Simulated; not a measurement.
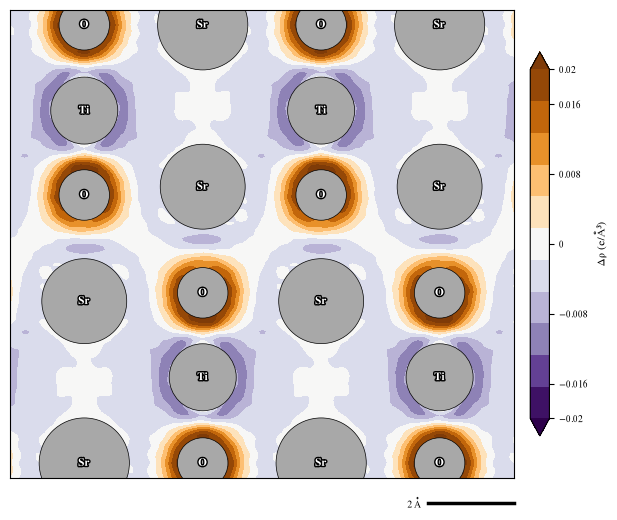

Sr3Ti2O7. Difference of the valence pseudo-densities of two functionals at the same geometry, on the (001) plane of the calculation cell: r2SCAN less PBE.

Both computed with an electronic-structure code (plane waves, PAW), on the same k-point mesh. Grey discs cover the atomic cores.

Question: Where does the change of functional move the electrons?

Answer: Against PBE, r2SCAN gives less density around Ti (−0.004 e/Å³ on average at 1.1 Å from the nucleus), more density around O (+0.015 e/Å³ on average at 0.7 Å from the nucleus) and a change of −0.007 e/Å³ at the midpoint of Sr–O.

Time and hardware: of two timed runs behind this (inputs of 12 atoms), the shorter took 81 s of wall time and the longer 2.1 min, on 4 threads of Arm Neoverse V1. The hosts were shared with other jobs. The program was a development build.
